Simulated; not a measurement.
**Single-point calculation, with input and output: Al**

The run: single-point calculation of Al (1 atom in the cell). Method and program: DFT PBE, scalar-relativistic, plane waves, PAW, no spin polarisation.

The structure was made by swapping elements on the sites of another compound; it need not be a known phase. It belongs to a series of runs on one base structure; here: Sc replaced by Al, lengths x 0.827, a random strain, with a shift of the atoms where the space group lets them move. Figures and captions count atoms from 1; the log counts them from 0 in places.

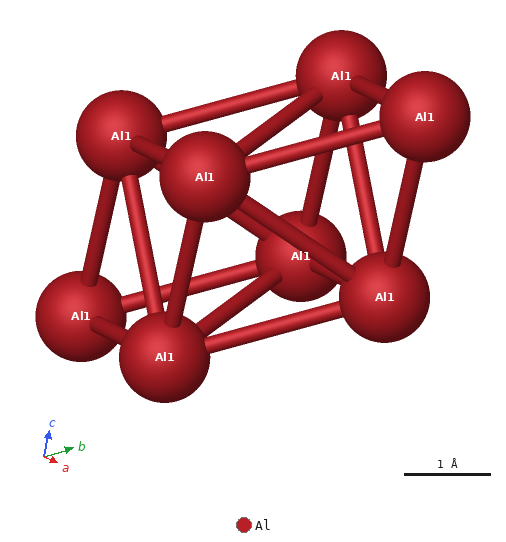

**Figure 1.** The structure (ball-and-stick view of the cell of the calculation, seen slightly off an axis; atoms are numbered from 1 in the order of the input).

**Summary**

- outcome: converged
- space group (tolerance 0.01 Å): P-1 (2)
- electrons treated: 3
- free energy: −537.4387 eV
- Fermi energy: 9.194 eV
- gap on the k-point mesh: none (metallic)
- pressure: 11.86 GPa
- largest force (length of the vector): under 0.001 eV/Å
- hardware: 1 thread of an x86-64 CPU, shared host
- wall time: 35 s
- peak memory: 0.65 GiB

**Notes**

The cell is under a pressure of 11.9 GPa at this level, so it is not at its volume of zero pressure.

**The input**
```yaml
crystal:
  lattice:
    - [2.7055444227, 0.0, 0.0]
    - [1.2692280186, 2.4031982618, 0.0]
    - [1.3088448505, 0.7828147959, 2.2595886067]
  atoms:
    - { symbol: Al, position: [0.0, 0.0, 0.0] }
basis:
  ecutwfc: 420
kpoints:
  mp_grid: { grid: [18, 18, 18] }
hamiltonian:
  xc: pbe
scf:
  occupations: { method: gaussian, width: 0.1 }
output:
  forces: true
  stress: true
  eigenvalues: true
```

Launched with:
```bash
dft run input.yaml --threads 1 --pin off --max-ram 1331MiB --backend cpu --events-out ev --progress --plain --runs-dir out
```

**What the program printed**
```
Engine: dft, x86_64-unknown-linux-gnu
Pseudopotentials: kind: paw
Pseudopotential: Al, paw, valence charge 3, recommended cutoff 420 eV (normal), Al.paw
Functional definition: PBE
  parameter kappa = 0.804
  parameter beta = 0.06672455060314922
  exchange = pbe_x(kappa = kappa, mu = beta*pi^2/3)
  correlation = pbe_c(beta = beta)
Crystal: 1 atoms, lattice volume = 14.692 Å³
Basis set: ecut = 420 eV, 289 PW (Γ), exchange–correlation on 40×40×40 points (8 copies of the dense FFT grid, shifted against one another)
Bands: 6, of which v1, the nominal top of the filled ones, is band 2 counted from 1 (1 counted from 0)
Symmetry: 2 space group operations
Space group: P-1 (ITA 2), of the structure as read, at distance tolerance 2.4e-5 Å
k-points: 2920 of 5832
Non-local potential: Al, projectors of the file, l = 0: 2, l = 1: 2, l = 2: 1
PAW form: soft (Blöchl's): semilocal exchange-correlation on the pseudo side does not see the compensation charge
PAW one-centre angular grid: Al, 110 points (default); XC on 64 Gauss nodes
Initial density: superposition of atomic densities (neutral atoms: chi_scale 0, normalization atom), corrected by the library's trained network
Initial wavefunctions: pseudopotential atomic-orbital guess
Functional: x = pbe(κ = 0.804, μ = 0.2195149727645171), c = pbe(β = 0.06672455060314922)
SCF iter   1: F=—  HF=-537.438658 eV  |F-HF|=—  |Δ(HF+E_count)|=         —  Δρ=9.26e-4  dr2=9.30e-5  ethr=1.77e-3  ⟨swp⟩=4.9  Hψ=151642  notcnv=0  defer=1
preconditioner: auto → none  [metal: Δε(μ)=0.012 eV  Ē_g=14.251 eV  σ=0.100 eV  W_gap=0.07  n_scr=0 (ndim 8)  ℏωp=16.8 eV  f_vac=0.000  D(μ)=0.34/eV (n_scr^D=0)]
SCF iter   2: F=—  HF=-537.438650 eV  |F-HF|=—  |Δ(HF+E_count)|=   8.56e-6  Δρ=4.28e-4  dr2=1.71e-5  ethr=3.10e-6  ⟨swp⟩=1.4  Hψ=42249  notcnv=0  defer=1
iter 3 did not close the SCF: its close was put off for the readings that it lacked (scf_convergence_deferred on its scf_iter line)
SCF iter   3: F=-537.438654 eV  HF=-537.438654 eV  |F-HF|=9.74e-8  |Δ(HF+E_count)|=   4.35e-6  Δρ=3.52e-5  dr2=6.29e-8  ethr=5.70e-7  ⟨swp⟩=1.9  Hψ=20123  notcnv=0  defer=1
iter 4 did not close the SCF: its close was put off for the readings that it lacked (scf_convergence_deferred on its scf_iter line)
SCF iter   4: F=-537.438654 eV  HF=-537.438654 eV  |F-HF|=4.40e-10  |Δ(HF+E_count)|=   1.03e-7  Δρ=2.89e-6  dr2=1.27e-9  ethr=2.10e-9  ⟨swp⟩=2.0  Hψ=20561  notcnv=0  defer=1
iter 5 did not close the SCF: its close was put off for the readings that it lacked (scf_convergence_deferred on its scf_iter line)
SCF iter   5: F=-537.438654 eV  HF=-537.438654 eV  |F-HF|=1.63e-11  |Δ(HF+E_count)|=  3.82e-10  Δρ=5.37e-7  dr2=4.61e-11  ethr=4.23e-11  ⟨swp⟩=1.0  Hψ=16288  notcnv=0  defer=1
SCF iter   6: F=-537.438654 eV  HF=-537.438654 eV  |F-HF|=1.14e-13  |Δ(HF+E_count)|=  1.51e-11  Δρ=4.91e-8  dr2=3.70e-13  ethr=1.54e-12  ⟨swp⟩=2.1  Hψ=57342  notcnv=0
SCF 1 converged in 6 iterations: F = -537.438654 eV  dr2 = 3.70e-13
  greatest PAW one-centre occupation: 0.450 electrons in one spin orbital (limit 2), on the Al atom at site 0 (counted from 0), in its partial waves of l = 0
```

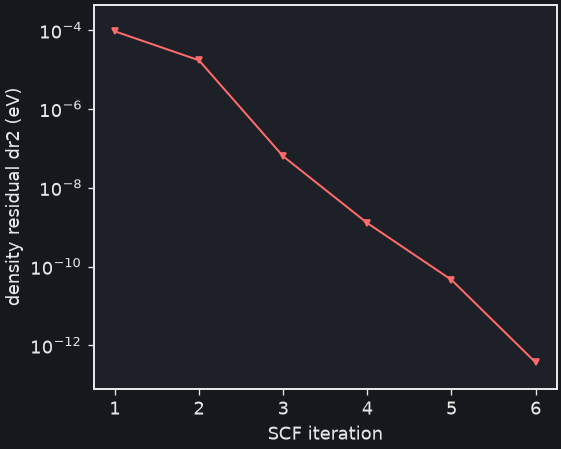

**Figure 2.** Convergence of the self-consistent field: density residual dr2 against the SCF iteration. The residual falls at every step.

```
SCF converged after 6 iterations
Free energy (F): -537.438654 eV
Harris-Foulkes:  -537.438654 eV  (|F-HF|=1.14e-13)
Internal energy: -537.436930 eV  (E = F + TS)
E sigma→0 (E₀):  -537.437792 eV
Entropy (-TS):   -0.001724 eV (-1.724 meV/atom)
Fermi energy:    9.193740 eV
--- Per-component energies (eV) ---
  E_band       = 13.352757
  E_kinetic    = 24.662339
  E_local      = 11.655146  (includes V_loc(G=0)·N_el)
  E_nonlocal   = 10.598760
  E_hartree    = 0.140433
  E_xc         = -40.523845
  E_vxc        = -29.987334  (∫ρ·V_xc dr)
  E_paw        = -467.568853  (= ΣΔE_a)
  E_vpaw       = -3.857020  (= ΣTr[D̂ρ^β])
  E_aug_tail   = -0.000002  (compensation charges beyond the density's cutoff)
  E_ewald      = -76.400910
  E_smearing   = -0.001724  (= −TS)
  E_closure    = 0.000000  (closes the sum)
  Σ components = -537.438654   (vs F -537.438654, Δ=0.00e0)
--- Forces (eV/Å), atoms counted from 1 ---
  atom   1  Al     0.00000000     0.00000000     0.00000000
  max |Σ_I F_I| component: 0.00e0 eV/Å
--- Stress (GPa, compression-positive) ---
       13.280704       1.771907       0.516654
        1.771907      10.816937       0.608294
        0.516654       0.608294      11.472730
  P = ⅓ Tr σ = 11.8568 GPa (118.568 kbar)
--- Band table (eV; the first three rows and the last of 2920) ---
  k-point 0: bands = ["-2.7449", "21.8467", "22.0814", "23.2052", "24.3320", "24.5480"]
  k-point 1: bands = ["-2.6555", "20.6699", "21.6747", "22.8744", "24.6935", "25.0085"]
  k-point 2: bands = ["-2.3879", "18.3849", "21.2691", "22.4149", "25.1415", "25.6012"]
  k-point 2919: bands = ["4.3833", "5.1427", "20.4873", "20.8979", "21.0616", "21.4574"]
```
